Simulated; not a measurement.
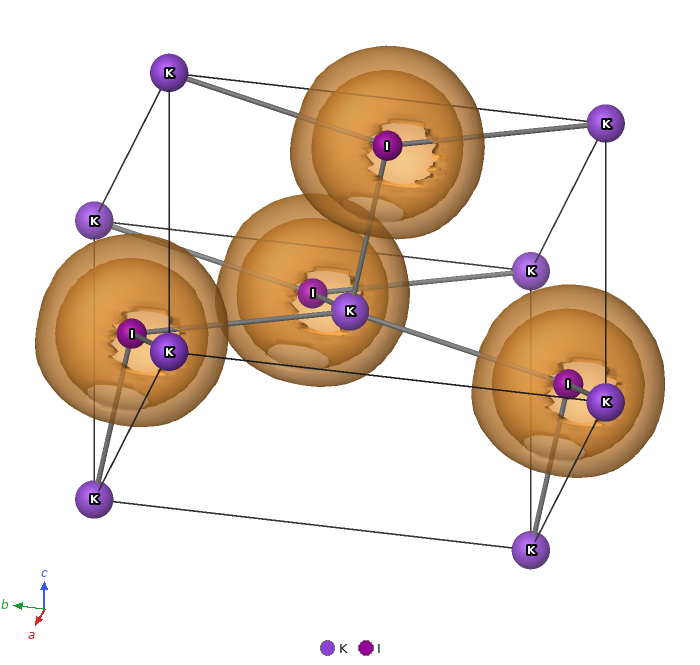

The picture shows: KI. Isosurface of the ELF at 0.75 (orange), seen at an oblique angle. Only the valence region is drawn (cores and ρ < 0.01 e/Å³ removed). Sticks mark near contacts.

Space group Imm2; changed on purpose from its base cell (atom 2 (I) moved by (-0.600, -0.600) A along x and y); not relaxed (largest force 1.3 eV/Å); computed pressure about 4 GPa in this cell.

Level of theory: DFT PBE, scalar-relativistic, plane waves, PAW.

What do the ELF domains correspond to?

The ELF exceeds this value in two regions wrapped around I (the valence shell of each), counted in one cell of 4 atoms. Any copies at cell faces, edges or corners count once.

Values along the shortest contacts:
K–I (2.99 Å): the ELF is about 0.30 at the midpoint and 0.10 at its lowest between the atoms (an ionic contact with no shared pair).

Time and hardware: the PBE single point behind this (2 atoms in its input) needed 10 s (wall time) on one thread of Arm Neoverse V1, with a peak memory of 0.38 GiB. The host was shared, and the program was a development build.
